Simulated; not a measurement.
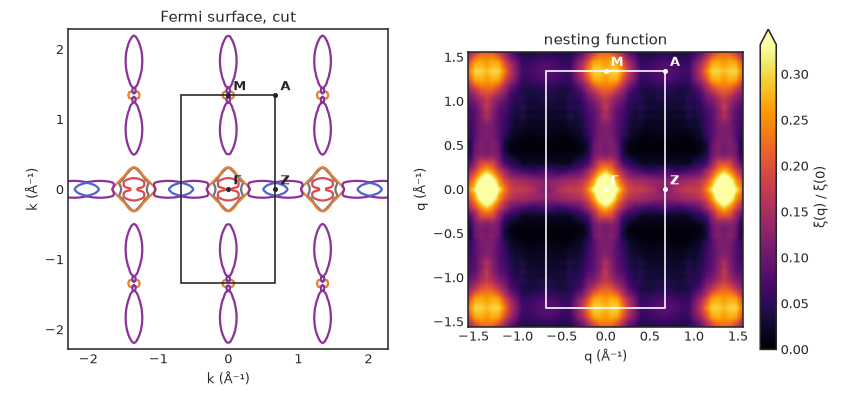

HfZrC₂ (P4/mmm): a cut of the Fermi surface and the nesting function ξ(q) = Σ δ(ε_k) δ(ε_k+q) over all sheets (each δ a Gaussian as wide as the level changes between mesh points, at least 0.03 eV; heights depend on it), both in the plane through Γ, Z and M.

Computed with DFT LDA, scalar-relativistic, plane waves, PAW; levels and slopes on a dense k mesh at the converged density. No spin polarisation. k mesh for the levels: 26×26×20. Unrelaxed database geometry (residual pressure −10 GPa). The cell comes from a database of computed structures, not from a measurement.

Where does the nesting function have its highest maximum apart from q = 0?

The highest maximum lies near M, at q = (−0.50, −0.50, 0.05) in units of the primitive reciprocal vectors. It reaches 0.30 of the value at q = 0, against a mean of 0.04. A peak of ξ alone doesn't prove an instability there.

Spin-orbit coupling is left out; with Zr and Hf it can split, shift or remove sheets. A band edge lies within 0.03 eV of the Fermi level, so pockets and density of states there aren't settled. Necks and pockets thinner than about two mesh steps aren't resolved, so separate pockets may in truth be joined.

Time and hardware: the run behind this (4 atoms in its input) took 38 s on one thread of Intel Xeon 6975P-C (Granite Rapids). Launch command: `dft run input.yaml --threads 1 --pin off --max-ram 3072MiB --backend cpu --events-out ev --progress --plain --runs-dir out`. The host was shared, and the program was a development build.
